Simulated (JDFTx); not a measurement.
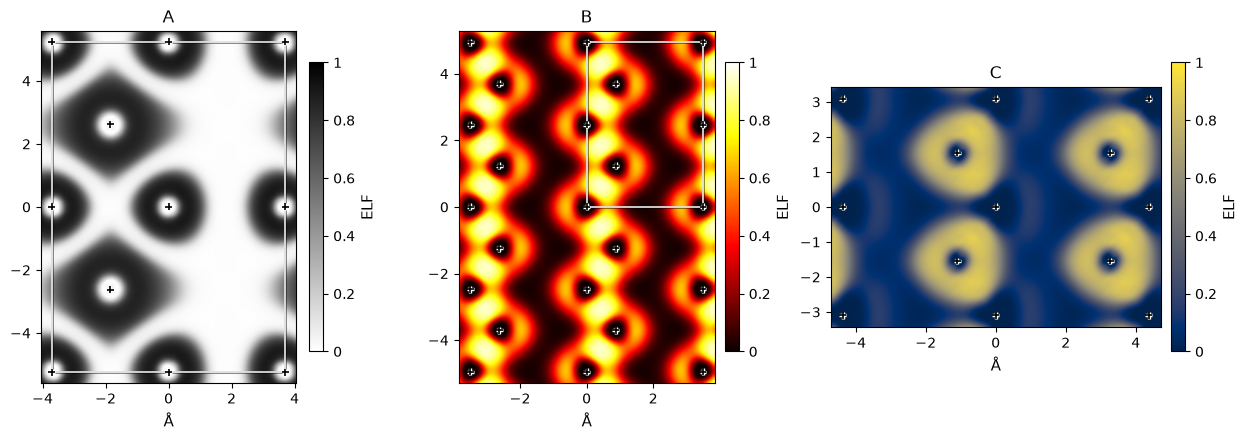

The electron localisation function of 3 systems, each on a plane through atoms (crosses mark nuclei in the plane).

All numbers below come from Kohn-Sham DFT of a periodic cell, PBEsol, PseudoDojo-SR-PBEsol-0.4.1-standard in JDFTx.

System 1: AlN, the (110) plane of the conventional cell. Space group F-43m; a cell that goes back to a database of computed crystals (as listed there, or changed since), not necessarily the ambient phase.

```xyz
8
Lattice="4.3680 0.0000 0.0000 0.0000 0.0000 -4.3680 0.0000 4.3680 0.0000" Properties=species:S:1:pos:R:3 pbc="T T T"
Al    2.1840    0.0000   -2.1840
Al    0.0000    2.1840   -2.1840
Al    0.0000    0.0000    0.0000
Al    2.1840    2.1840    0.0000
N     3.2760    1.0920   -3.2760
N     1.0920    3.2760   -3.2760
N     1.0920    1.0920   -1.0920
N     3.2760    3.2760   -1.0920
```

System 2: C, the (011) plane of the conventional cell. Space group Fd-3m; computed pressure about 27 GPa in this cell.

```
C
1.0
     3.49393    0.00000    0.00000
     0.00000    3.49393    0.00000
     0.00000    0.00000    3.49393
C
8
Cartesian
  0.8735 0.8735 0.8735
  2.6204 2.6204 0.8735
  2.6204 0.8735 2.6204
  0.8735 2.6204 2.6204
  0.0000 0.0000 0.0000
  1.7470 1.7470 0.0000
  1.7470 0.0000 1.7470
  0.0000 1.7470 1.7470
```

System 3: K2S, the (011) plane of the conventional cell. Space group Fm-3m; a cell that goes back to a database of computed crystals (as listed there, or changed since), not necessarily the ambient phase.

```yaml
crystal:
  lattice:
    - [7.41388, 0.00000, 0.00000]
    - [0.00000, 7.41388, 0.00000]
    - [0.00000, 0.00000, 7.41388]
  atoms:
    - { symbol: K, position: [0.25000, 0.25000, 0.25000] }
    - { symbol: K, position: [0.75000, 0.75000, 0.25000] }
    - { symbol: K, position: [0.75000, 0.25000, 0.75000] }
    - { symbol: K, position: [0.25000, 0.75000, 0.75000] }
    - { symbol: K, position: [0.75000, 0.25000, 0.25000] }
    - { symbol: K, position: [0.25000, 0.75000, 0.25000] }
    - { symbol: K, position: [0.25000, 0.25000, 0.75000] }
    - { symbol: K, position: [0.75000, 0.75000, 0.75000] }
    - { symbol: S, position: [0.00000, 0.00000, 0.00000] }
    - { symbol: S, position: [0.50000, 0.50000, 0.00000] }
    - { symbol: S, position: [0.50000, 0.00000, 0.50000] }
    - { symbol: S, position: [0.00000, 0.50000, 0.50000] }
```

Which map belongs to which system?

Panel A is system 3, K2S: the plane holds K and S. K–S (3.21 Å): the ELF peaks at about 0.85 in the valence shell of S, 0.9 Å from its nucleus, and drops to about 0.05 between the two atoms; a largely ionic contact. Panel B is system 2, C: the plane holds C. C–C (1.51 Å): the ELF peaks at about 0.95 between the atoms: a shared electron pair. Panel C is system 1, AlN: the plane holds Al and N. Al–N (1.89 Å): the ELF peaks at about 0.90 between the atoms: a polar covalent bond.

Time and hardware: 3 timed runs behind this (inputs of 2 to 3 atoms) needed 17 s to 1.9 min of wall time each, on one thread of various AMD EPYC and Intel Xeon processors. Launch command of the longest: `jdftx -c 1 -i K2S.in -o K2S.out`. The hosts were shared with other jobs, which can slow a run.
